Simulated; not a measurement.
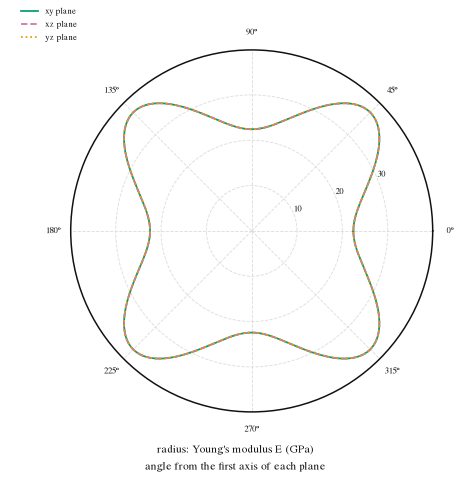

The plot gives the computed Young's modulus as a function of direction in the xy, xz and yz planes.

Calculation: elastic stress-strain coefficients at zero temperature from small strains of the given cell, Voigt order xx yy zz yz xz xy, Cartesian axes of the cell vectors; plane waves with PAW datasets, Γ-centred k mesh. Level: PBE, no spin polarisation.

Question: For which of these solids was it computed?
A. Cd₃HgTe₄, P-43m (No. 215), 36.4 Å³/atom, ions relaxed
B. SnSe, Fm-3m (No. 225), 27.8 Å³/atom, ions relaxed
C. IrW, Pmma (No. 51), 15.2 Å³/atom, ions relaxed

Answer: A, Cd₃HgTe₄: E along x, y, z: 22.4, 22.4, 22.4 GPa. The others give: SnSe, E along x, y, z: 120, 120, 120 GPa; IrW, E along x, y, z: 522, 574, 491 GPa.

For Cd₃HgTe₄, limits of the calculation: a crossing between the sampled k points may be missed.

For IrW, limits of the calculation: metal sensitive to the k mesh.

For SnSe, limits of the calculation: a crossing between the sampled k points may be missed.

Run times: of two of the runs behind this (PBE elastic-constant; inputs of 2 to 8 atoms), the shorter needed 16 s of wall time and the longer 3 min, on 1 to 4 threads of AMD EPYC 9R45 (Zen 5) or Intel Xeon 6975P-C (Granite Rapids). The hosts were shared, so the times are rough. The program was a development build.
